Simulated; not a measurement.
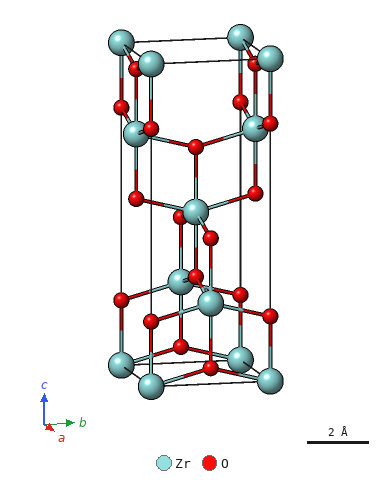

View slightly off an axis, drawn as a ball-and-stick model. One conventional unit cell is outlined, and atoms on its boundary appear in each equivalent place. Cell: a = 4.03 Å, b = 4.03 Å, c = 10.76 Å, α = 90.00°, β = 90.00°, γ = 90.00°.

Origin of the cell: a structure listed in the Materials Project. Earlier steps of the study may have refined or changed the cell and positions. A calculation with the program used it as input.

Explain the picture.

Answer. Chemical formula ZrO2. It belongs to space group I4_1/amd (No. 141) and has a body-centred tetragonal lattice. The prototype is anatase. One cell contains 4 Zr, 8 O, 12 atoms in all. The coordination shell of Zr holds six O at about 2.1 to 2.2 Å. About every O there are three Zr at about 2.1 to 2.2 Å. Some metal-metal contacts may not be counted. The bonds build a three-dimensional framework.

Results below were computed with DFT PBE, scalar-relativistic, plane waves, PAW; the settings were an energy cutoff of 420 eV, k-points about 0.28 Å⁻¹ apart, Gaussian smearing of 0.02 eV, no spin polarisation.

Predict the gap.

Answer. An insulator at this level, with a gap of 3.91 eV, indirect.

Predict the Bader charges.

Answer. Zr +2.60 e; O -1.30 e.

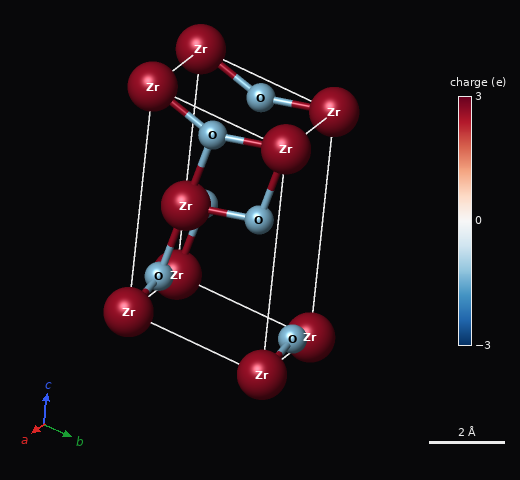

The atoms coloured by those charges. The run's cell of 6 atoms is drawn in a reduced setting, so axes and origin can differ from the first picture.

Does the calculation find this structure at rest?

Answer. Yes. All forces vanish to within 0.01 eV/Å. The pressure is 0.0 GPa, close to zero.

Cost: the PBE single point behind this (6 atoms in its input) took 92 s (wall time) on one thread of Arm Neoverse V1. Command: `dft run input.yaml --threads 1 --pin off --max-ram 2560MiB --backend cpu --events-out ev --progress --plain --runs-dir out`. The host was shared, and the program was a development build.
